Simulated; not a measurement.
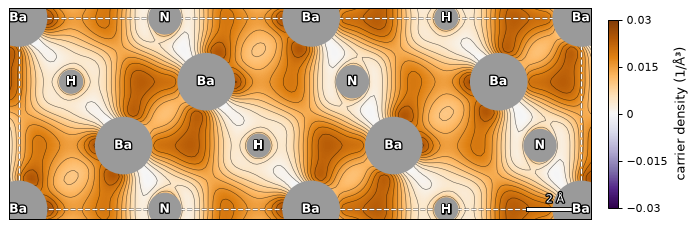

Ba$_{2}$HN. Where the extra electron sits when 0.25 electron is added to the 4-atom cell of the calculation (uniform compensating background, atoms fixed); the change of density for each carrier, counted positive where the carrier is: a map on the (110) plane of the conventional cell, with grey discs over the atomic cores. Cores are masked to 1.0 Å (Ba), 0.4 Å (H) and 0.6 Å (N).

Space group R-3m; not relaxed (largest force 0.3 eV/Å); the calculation finds a residual pressure of about −3 GPa at this fixed cell.

All numbers below come from DFT LDA, scalar-relativistic, plane waves, PAW.

In a PAW calculation such maps are meaningful between the atoms, not at the nuclei.

> Describe the change of density.

Summed over atomic cells sized by the Bader volumes, the added electron divides as Ba about 75 %, N about 10 % and H about 10 %; the most favoured element is Ba, which fills 60 % of the volume.
Over the whole cell, outside the cores, it is densest 1.2 Å from a barium nucleus.
The counter-flow of charge adds up to under 0.1 e for each carrier.
These are shares of the net change, screening included; the states that take the carrier can be more concentrated.
This is very heavy doping, far beyond the dilute limit.

Of two timed runs behind this (inputs of 4 atoms), the shorter needed 65 s of wall time and the longer 66 s, on one thread of Arm Neoverse N1. Launch command: `dft run input.yaml --threads 1 --pin off --max-ram 2560MiB --backend cpu --events-out ev --progress --plain --runs-dir out`. The hosts were shared with other jobs. The program was a development build.
